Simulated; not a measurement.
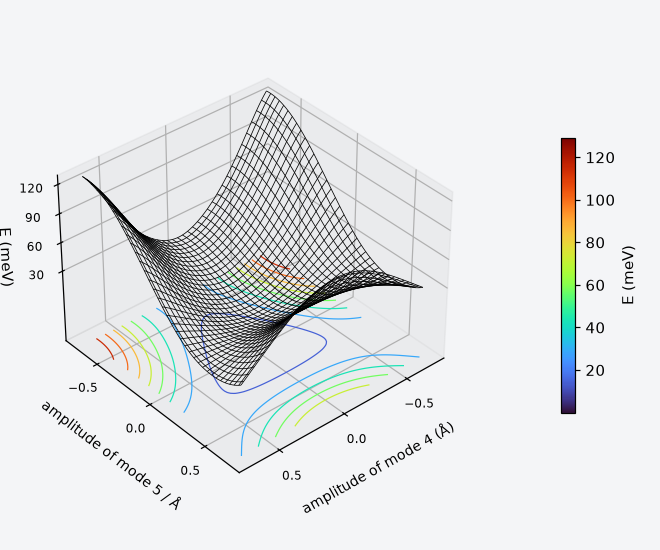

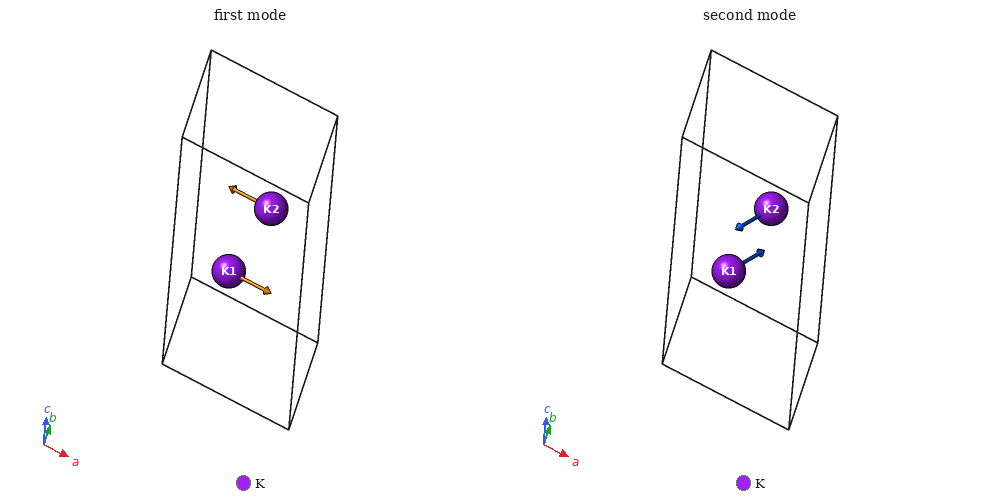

Energy landscape of K (P6_3/mmc, No. 194; 2 atoms in the cell). The energy is mapped over two normal modes frozen in (zone-centre modes of the 2-atom cell of this scan). First axis: amplitude of mode 4 (32 cm⁻¹), largest displacement. Second axis: amplitude of mode 5 (32 cm⁻¹), largest displacement. Nothing is relaxed (the cell and all other modes fixed). The scan uses a 7 × 7 grid; 28 points were computed and 21 follow by symmetry. Points are written as (first, second). Energies are in meV per cell, from the lowest grid point. All numbers below come from DFT PBEsol, scalar-relativistic, plane waves, PAW. Settings: cutoff 420 eV, k-mesh 12×12×6 in the order of the run's cell vectors, gaussian smearing 0.15 eV, no spin polarisation.

In the figure: a relief with its contours projected below. Between grid points the surface is interpolated. The second picture is the structure at the lowest point

Question: Describe this landscape.

Answer: The lowest grid point is at (0.000 Å, 0.000 Å). No other kind of well shows on this grid. The highest grid point, (−0.700 Å, −0.700 Å), lies 129 meV above the lowest.

The values on the grid:

| second ↓, first → | −0.700 | −0.467 | −0.233 | 0.000 | 0.233 | 0.467 | 0.700 |
| --- | --- | --- | --- | --- | --- | --- | --- |
| 0.700 | 30 | 57 | 80 | 88 | 80 | 57 | 30 |
| 0.467 | 18 | 28 | 37 | 40 | 37 | 28 | 18 |
| 0.233 | 26 | 18 | 12 | 9 | 12 | 18 | 26 |
| 0.000 | 53 | 28 | 8 | 0 | 8 | 28 | 53 |
| −0.233 | 90 | 50 | 18 | 6 | 18 | 50 | 90 |
| −0.467 | 120 | 70 | 31 | 16 | 31 | 70 | 120 |
| −0.700 | 129 | 77 | 35 | 20 | 35 | 77 | 129 |

The input of one point:

```yaml
crystal:
  lattice:
    - [4.6498036974, 0.0, 0.0]
    - [-2.3249018487, 4.0268481246, 0.0]
    - [0.0, 0.0, 7.6044378776]
  atoms:
    - { symbol: K, position: [0.3333333333, 0.6666666667, 0.25] }
    - { symbol: K, position: [0.6666666667, 0.3333333333, 0.75] }
basis:
  ecutwfc: 420
kpoints:
  mp_grid: { grid: [12, 12, 6] }
hamiltonian:
  xc: pbesol
scf:
  occupations: { method: gaussian, width: 0.15 }
output:
  forces: true
  stress: true
  eigenvalues: true
  write_density: true
  write_potential: true
  elf: true
  volumetric_format: npy
```

Time for the 28 points that were run: 9.7 min on 1 thread of Arm Neoverse V2, on a shared host.
